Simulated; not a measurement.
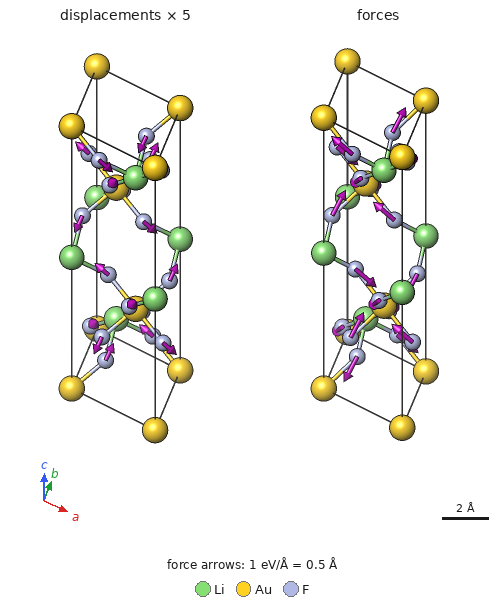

Left: a crystal of LiAuF6 (set up in R-3) in its unrelaxed database cell, with purple arrows for the displacements applied to it (without the part that the change of the cell carries along). Right: the displaced structure with the computed forces. Besides, the cell is strained by +3.2 % along c and −5.8 % across it (volume −8.4 %). Style: ball-and-stick. Shown: the conventional cell (3 times the calculation's cell), from a free direction. Lengths and directions refer to the drawn axes.

All numbers below come from DFT PBE, scalar-relativistic, plane waves, PAW. (plane-wave cutoff 420 eV; k-point mesh 6 × 6 × 6; occupations gaussian; smearing width 0.02 eV; no spin polarisation)

Q: Describe the distortion and the response.

A: The F atoms are displaced by 0.17 Å relative to the cell. No relaxation follows. The energy rises by 186 meV per atom. Pressure: 4.5 GPa before, 1.6 GPa after. The principal stresses (compression positive) are −4.7 GPa along c and 4.8 GPa across it. The largest forces, 2.6 eV/Å, act on 6 F atoms of the calculation's cell. The forces point straight back along the displacements (cosine −1.00). Some distances before and after: F–Li 1.996 → 1.778 Å, Au–F 1.919 → 2.021 Å. The space group stays R-3 (No. 148).

Timing: of two timed runs behind this (PBE single point; inputs of 8 atoms), the shorter needed 15 s of wall time and the longer 17 s, on one thread of Intel Xeon at 2.7 GHz. Launch command: `dft run input.yaml --threads 1 --pin off --max-ram 2560MiB --backend cpu --events-out ev --progress --plain --runs-dir out`. The hosts were shared, so the times are rough. The program was a development build.
